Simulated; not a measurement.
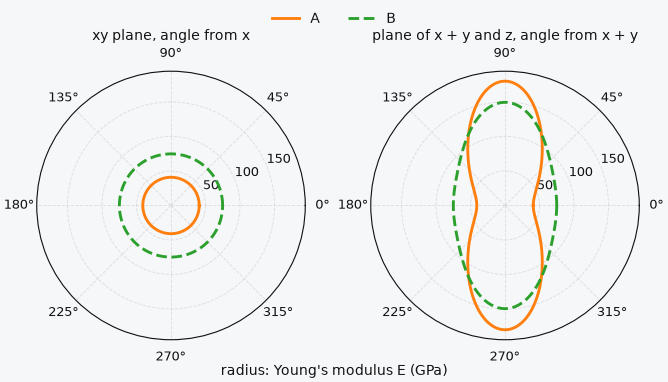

The figure compares two calculations of the directional Young's modulus. The first is for Ti, space group P6_3/mmc (No. 194).

Cell as given: a = 2.898 Å, b = 2.898 Å, c = 4.602 Å, α = 90.00°, β = 90.00°, γ = 120.00°; 2 atoms.

How it was computed, with an electronic-structure code: elastic stress-strain coefficients at zero temperature from small strains of the given cell, Voigt order xx yy zz yz xz xy, Cartesian axes of the cell vectors; plane waves with PAW datasets, Γ-centred k mesh. Level: PBE, no spin polarisation.

```json
{"setting": "wave cutoff", "value": "420 eV"}
{"setting": "k mesh", "value": "18×18×10"}
{"setting": "occupations", "value": "Fermi–Dirac"}
{"setting": "smearing width", "value": "0.15 eV"}
{"setting": "ions", "value": "relaxed"}
{"setting": "strain amplitude", "value": "0.005"}
```

In the second, the cell is compressed by 10.5 % in volume, to 14.98 Å³/atom, with its shape relaxed.

Q: Which of A and B is the second calculation, and what did the change do?

A: A. The bulk modulus rises from 127.2 to 181.0 GPa (+42 %), the shear modulus falls from 33.1 to 25.7 GPa (−22 %), the least Young's modulus over all directions falls from 74.8 to 40.9 GPa (−45 %) and the largest rises from 149.5 to 180.2 GPa (+21 %). The shift of the bulk modulus amounts to a pressure derivative K′ = −d ln K/d ln V of 3.18.

For both, limits of the calculation: metal sensitive to the k mesh.

Timing: of two timed runs behind this (PBE elastic-constant; inputs of 2 atoms), the shorter needed 8.1 min of wall time and the longer 9.6 min, on one thread of Intel Xeon Platinum 8375C (Ice Lake). Launch command: `dft run input.yaml --threads 1 --pin off --max-ram 3072MiB --backend cpu --events-out ev --progress --plain --runs-dir out`. The hosts were shared, and the program was a development build.
